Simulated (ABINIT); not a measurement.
# Run report: LuN, phonon calculation (part 1 of 2)

LuN (Fm-3m, 2 atoms in the cell), computed with Kohn-Sham DFT of a periodic cell, LDA, JTH PAW LDA v2.0, no spin polarisation (ABINIT 10.8.3).

The structure derives from an entry of the Crystallography Open Database.

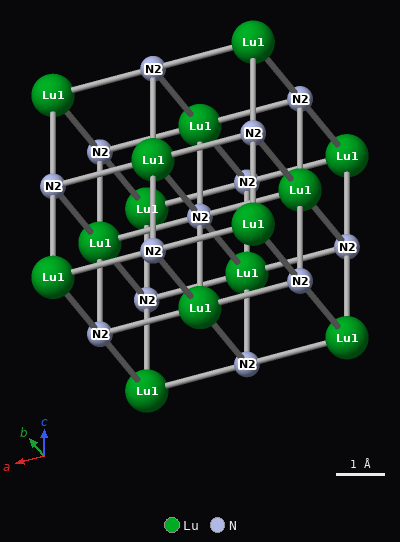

*The input geometry (ball-and-stick view of the cell 4 times as large as that of the calculation, set on its symmetry axes, seen at an oblique angle; atoms are numbered from 1 in the order of the input).*

Summary:

- outcome: converged
- space group (tolerance 0.01 Å): Fm-3m (225)
- electrons treated: 30
- free energy: −7845.1848 eV
- Fermi energy of the self-consistent step: 8.455 eV
- pressure: 0.06 GPa
- largest force (length of the vector): under 0.001 eV/Å
- hardware: 1 thread of Intel Xeon @ 2.50GHz (Skylake/Cascade Lake), 12 GiB of memory available, shared host
- wall time: 11 min
- peak memory: 0.95 GiB

The input:
```
# Datasets
ndtset 2

# Pseudopotentials
pp_dirpath "./"
pseudos "Lu.LDA_PW-JTH.xml, N.LDA_PW-JTH.xml"

# Structure
acell 3*1.0
rprim
     0.0000000000     4.4295090977     4.4295090977
     4.4295090977     0.0000000000     4.4295090977
     4.4295090977     4.4295090977     0.0000000000
ntypat 2
znucl 71 7
natom 2
typat 1 2
chkprim 0
chksymtnons 0
tolsym 1.0e-6
xred
            0.0            0.0            0.0
            1/2            1/2            1/2

# Plane-wave basis
ecut 26.0
pawecutdg 48.0
ecutsm 0.5

# k points
ngkpt 6 6 6
nshiftk 4
shiftk
     0.5000000000     0.5000000000     0.5000000000
     0.5000000000     0.0000000000     0.0000000000
     0.0000000000     0.5000000000     0.0000000000
     0.0000000000     0.0000000000     0.5000000000

# Exchange and correlation
ixc 7

# Bands and occupations
nband 23
occopt 3
tsmear 0.00183747

# SCF cycle
nstep 80

# Output
prteig 0
prtebands 0
prtwf 0
prtden 0
prtpot 0

# Dataset 1: ground state
kptopt1 1
tolvrs1 1.0e-11
prtwf1 1
tolwfr1 1.0e-14
nbdbuf1 4
nline1 6

# Dataset 2: response at q = 0 to atomic displacements
rfphon2 1
rfatpol2 1 2
rfdir2 1 1 1
getwfk2 1
kptopt2 2
nqpt2 1
qpt2 0.0 0.0 0.0
tolvrs2 1.0e-8
```

File mrgddb.in:
```
merged_DDB
LuN
2
runo_DS1_DDB
runo_DS2_DDB
```

File anaddb.abi:
```
ddb_filepath "merged_DDB"
output_file "anaddb.abo"
outdata_prefix "ana"
asr 2
chneut 0
dipdip 0
dieflag 0
enunit 0
eivec 1
nph1l 1
qph1l 0.0 0.0 0.0 1.0
```

Command:
```bash
abinit run.abi > log 2>&1
mrgddb < mrgddb.in > mrgddb.log 2>&1
anaddb anaddb.abi > anaddb.log 2>&1
```

The program's output:
```
.Version 10.8.3 of ABINIT
 DATASET    1 : space group Fm -3 m (#225); Bravais cF (face-center cubic)
================================================================================
 Values of the parameters that define the memory need for DATASET  1.
     intxc =       0    ionmov =       0      iscf =      17    lmnmax =      32
     lnmax =       8     mgfft =      30  mpssoang =       4    mqgrid =    3001
     natom =       2  nloc_mem =       2    nspden =       1   nspinor =       1
    nsppol =       1      nsym =      48    n1xccc =       1    ntypat =       2
    occopt =       3   xclevel =       1
       mpw =        1109          nfft =       27000          nkpt =          28
 PAW method is used; the additional fine FFT grid is defined by:
   mgfftf=        40    nfftf =     64000
================================================================================
================================================================================

 DATASET    2 : space group Fm -3 m (#225); Bravais cF (face-center cubic)
================================================================================
 Values of the parameters that define the memory need for DATASET  2 (RF).
     intxc =       0      iscf =       7    lmnmax =      32     lnmax =       8
     mgfft =      30  mpssoang =       4    mqgrid =    3001     natom =       2
  nloc_mem =       2    nspden =       1   nspinor =       1    nsppol =       1
      nsym =      48    n1xccc =       1    ntypat =       2    occopt =       3
   xclevel =       1
      nfft =       27000          nkpt =         432
================================================================================
================================================================================

--------------------------------------------------------------------------------
------------- Echo of variables that govern the present computation ------------
--------------------------------------------------------------------------------
 -outvars: echo values of preprocessed input variables --------
            acell      1.0000000000E+00  1.0000000000E+00  1.0000000000E+00 Bohr
              amu      1.74967000E+02  1.40067400E+01
          chkprim           0
      chksymtnons           0
             ecut      2.60000000E+01 Hartree
           ecutsm      5.00000000E-01 Hartree
           getwfk1          0
           getwfk2          1
             iscf1         17
             iscf2          7
              ixc           7
           jdtset        1    2
                       outvar_i_n : Printing only first  50 k-points.
           kptopt1          1
           kptopt2          2
         kptrlatt        6   -6    6     -6    6    6     -6   -6    6
          kptrlen      5.31541092E+01
            natom           2
            nband1         23
            nband2         23
           nbdbuf1          4
           nbdbuf2          2
           ndtset           2
            ngfft          30      30      30
          ngfftdg          40      40      40
             nkpt1         28
             nkpt2        432
            nline1          6
            nline2          4
             nqpt1          0
             nqpt2          1
            nstep          80
             nsym          48
           ntypat           2
                       prtocc : prtvol=0, do not print more k-points.
           occopt           3
        optdriver1          0
        optdriver2          1
        pawecutdg      4.80000000E+01 Hartree
           prtden           0
        prtebands           0
           prteig           0
            prtwf1          1
            prtwf2          0
           rfphon1          0
           rfphon2          1
            rprim      0.0000000000E+00  4.4295090977E+00  4.4295090977E+00
                       4.4295090977E+00  0.0000000000E+00  4.4295090977E+00
                       4.4295090977E+00  4.4295090977E+00  0.0000000000E+00
           shiftk      5.00000000E-01  5.00000000E-01  5.00000000E-01
          spgroup         225
           tolsym      1.00000000E-06
           tolvrs1     1.00000000E-11
           tolvrs2     1.00000000E-08
           tolwfr1     1.00000000E-14
           tolwfr2     0.00000000E+00
           tsmear      1.83747000E-03 Hartree
            typat      1  2
           useylm           1
                       outvars : Printing only first  50 k-points.
           xangst      0.0000000000E+00  0.0000000000E+00  0.0000000000E+00
                       2.3439952684E+00  2.3439952684E+00  2.3439952684E+00
            xcart      0.0000000000E+00  0.0000000000E+00  0.0000000000E+00
                       4.4295090977E+00  4.4295090977E+00  4.4295090977E+00
             xred      0.0000000000E+00  0.0000000000E+00  0.0000000000E+00
                       5.0000000000E-01  5.0000000000E-01  5.0000000000E-01
            znucl       71.00000    7.00000

================================================================================

 chkinp: Checking input parameters for consistency, jdtset=   1.

 chkinp: Checking input parameters for consistency, jdtset=   2.

================================================================================
== DATASET  1 ==================================================================

--- !DatasetInfo
iteration_state: {dtset: 1, }
dimensions: {natom: 2, nkpt: 28, mband: 23, nsppol: 1, nspinor: 1, nspden: 1, mpw: 1109, }
cutoff_energies: {ecut:  26.0, pawecutdg:  48.0, }
electrons: {nelect:   3.00000000E+01, charge:   0.00000000E+00, occopt:   3.00000000E+00, tsmear:   1.83747000E-03, }
meta: {optdriver: 0, ionmov: 0, optcell: 0, iscf: 17, paral_kgb: 0, }
...

 Exchange-correlation functional for the present dataset will be:
  LDA: Perdew-Wang 92 LSD fit to Ceperley-Alder data - ixc=7
  J.P.Perdew and Y.Wang, PRB 45, 13244 (1992)

 Real(R)+Recip(G) space primitive vectors, cartesian coordinates (Bohr,Bohr^-1):
 R(1)=  0.0000000  4.4295091  4.4295091  G(1)= -0.1128793  0.1128793  0.1128793
 R(2)=  4.4295091  0.0000000  4.4295091  G(2)=  0.1128793 -0.1128793  0.1128793
 R(3)=  4.4295091  4.4295091  0.0000000  G(3)=  0.1128793  0.1128793 -0.1128793
 Unit cell volume ucvol=  1.7381882E+02 bohr^3
 Angles (23,13,12)=  6.00000000E+01  6.00000000E+01  6.00000000E+01 degrees

 Coarse grid specifications (used for wave-functions):

 getcut: wavevector=  0.0000  0.0000  0.0000  ngfft=  30  30  30
         ecut(hartree)=     26.000   => boxcut(ratio)=   2.08872

 Fine grid specifications (used for densities):

 getcut: wavevector=  0.0000  0.0000  0.0000  ngfft=  40  40  40
         ecut(hartree)=     48.000   => boxcut(ratio)=   2.04740

--- Pseudopotential description ------------------------------------------------
- pspini: atom type   1  psp file is ./Lu.LDA_PW-JTH.xml
 Pseudopotential format is: paw10
 basis_size (lnmax)=  8 (lmn_size= 32), orbitals=   0   0   1   1   2   2   3   3
 Spheres core radius: rc_sph= 2.50723334
 Shapefunction is SIN type: shapef(r)=[sin(pi*r/rshp)/(pi*r/rshp)]**2
 Radius for shape functions =  2.31030136
 Compensation charge density is not taken into account in XC energy/potential

- pspini: atom type   2  psp file is ./N.LDA_PW-JTH.xml
 Pseudopotential format is: paw10
 basis_size (lnmax)=  4 (lmn_size=  8), orbitals=   0   0   1   1
 Spheres core radius: rc_sph= 1.20497474
 Shapefunction is SIN type: shapef(r)=[sin(pi*r/rshp)/(pi*r/rshp)]**2
 Radius for shape functions =  1.00243812
 Compensation charge density is not taken into account in XC energy/potential

   2.30998746E+03                                ecore*ucvol(ha*bohr**3)
--------------------------------------------------------------------------------

================================================================================

--- !BeginCycle
iteration_state: {dtset: 1, }
solver: {iscf: 17, nstep: 80, nline: 6, wfoptalg: 10, }
tolerances: {tolwfr: 1.00E-14, tolvrs: 1.00E-11, }
...

     iter   Etot(hartree)      deltaE(h)  residm     nres2
 ETOT  1  -280.84236083378    -2.808E+02 6.473E+01 1.167E+02
 ETOT  2  -294.31655773064    -1.347E+01 4.807E+00 3.235E+03
 ETOT  3  -288.26463137745     6.052E+00 2.098E+01 2.172E+02
 ETOT  4  -288.57271370922    -3.081E-01 7.495E-01 1.146E+02
 ETOT  5  -288.42038388130     1.523E-01 2.079E-01 4.618E+01
 ETOT  6  -288.43083280848    -1.045E-02 1.270E-03 4.611E+01
 ETOT  7  -288.42840491839     2.428E-03 3.454E-03 4.194E+01
 ETOT  8  -288.44298614012    -1.458E-02 1.327E-01 3.777E+01
 ETOT  9  -288.33922413963     1.038E-01 2.065E-01 5.227E+00
 ETOT 10  -288.34127269360    -2.049E-03 2.174E-02 4.860E+00
 ETOT 11  -288.32758927255     1.368E-02 2.859E-02 3.188E+00
 ETOT 12  -288.32690641896     6.829E-04 1.697E-04 3.230E+00
 ETOT 13  -288.32976717715    -2.861E-03 5.788E-04 3.841E+00
 ETOT 14  -288.30500215402     2.477E-02 1.610E-01 2.379E-01
 ETOT 15  -288.30676886237    -1.767E-03 9.002E-05 1.349E+00
 ETOT 16  -288.30647054124     2.983E-04 2.679E-04 1.069E+00
 ETOT 17  -288.30619167134     2.789E-04 6.382E-03 3.361E-01
 ETOT 18  -288.30515212789     1.040E-03 6.553E-03 7.312E-02
 ETOT 19  -288.30523183537    -7.971E-05 7.242E-06 1.508E-03
 ETOT 20  -288.30524975860    -1.792E-05 2.460E-04 6.668E-03
 ETOT 21  -288.30522882593     2.093E-05 5.444E-04 3.132E-03
 ETOT 22  -288.30522297219     5.854E-06 5.230E-05 6.584E-04
 ETOT 23  -288.30522315062    -1.784E-07 2.570E-07 4.203E-04
 ETOT 24  -288.30522345362    -3.030E-07 1.029E-06 5.346E-04
 ETOT 25  -288.30522269392     7.597E-07 6.128E-06 1.675E-05
 ETOT 26  -288.30522275168    -5.776E-08 1.604E-07 1.151E-05
 ETOT 27  -288.30522281894    -6.726E-08 1.601E-07 1.583E-05
 ETOT 28  -288.30522279658     2.237E-08 1.287E-06 1.169E-05
 ETOT 29  -288.30522278640     1.017E-08 1.205E-07 4.280E-06
 ETOT 30  -288.30522279935    -1.294E-08 1.377E-08 5.760E-06
 ETOT 31  -288.30522280147    -2.120E-09 1.108E-10 4.735E-06
 ETOT 32  -288.30522279884     2.627E-09 6.379E-09 2.943E-06
 ETOT 33  -288.30522280234    -3.499E-09 6.555E-09 5.472E-06
 ETOT 34  -288.30522280904    -6.700E-09 1.339E-09 1.181E-05
 ETOT 35  -288.30522280198     7.058E-09 6.530E-08 3.208E-06
 ETOT 36  -288.30522279981     2.168E-09 8.817E-09 9.822E-07
 ETOT 37  -288.30522279599     3.819E-09 1.023E-07 1.271E-07
 ETOT 38  -288.30522279557     4.279E-10 8.468E-09 1.158E-09
 ETOT 39  -288.30522279626    -6.959E-10 1.024E-10 9.008E-08
 ETOT 40  -288.30522279626     1.705E-12 2.851E-11 6.172E-08
 ETOT 41  -288.30522279628    -2.035E-11 1.778E-11 7.003E-08
 ETOT 42  -288.30522279627     5.627E-12 2.281E-12 6.211E-08
 ETOT 43  -288.30522279627     6.651E-12 3.218E-12 5.966E-08
 ETOT 44  -288.30522279625     1.796E-11 1.776E-12 4.790E-08
 ETOT 45  -288.30522279623     2.012E-11 2.779E-12 2.864E-08
 ETOT 46  -288.30522279621     1.842E-11 5.385E-11 1.965E-08
 ETOT 47  -288.30522279619     2.245E-11 3.255E-11 8.166E-10
 ETOT 48  -288.30522279619    -1.705E-12 7.923E-11 1.423E-10
 ETOT 49  -288.30522279619    -4.320E-12 9.264E-13 2.847E-10
 ETOT 50  -288.30522279619     1.080E-12 4.784E-12 1.091E-11
 ETOT 51  -288.30522279619    -9.663E-13 2.820E-13 1.658E-11
 ETOT 52  -288.30522279619     2.331E-12 4.382E-13 1.797E-11
 ETOT 53  -288.30522279619    -2.046E-12 9.974E-15 9.279E-12

 At SCF step   53  max residual=  9.97E-15 < tolwfr=  1.00E-14 AND nres2   =  9.28E-12 < tolvrs=  1.00E-11 =>converged.

 Cartesian components of stress tensor (hartree/bohr^3)
  sigma(1 1)= -2.18956830E-06  sigma(3 2)=  0.00000000E+00
  sigma(2 2)= -2.18956830E-06  sigma(3 1)=  0.00000000E+00
  sigma(3 3)= -2.18956830E-06  sigma(2 1)=  0.00000000E+00
```
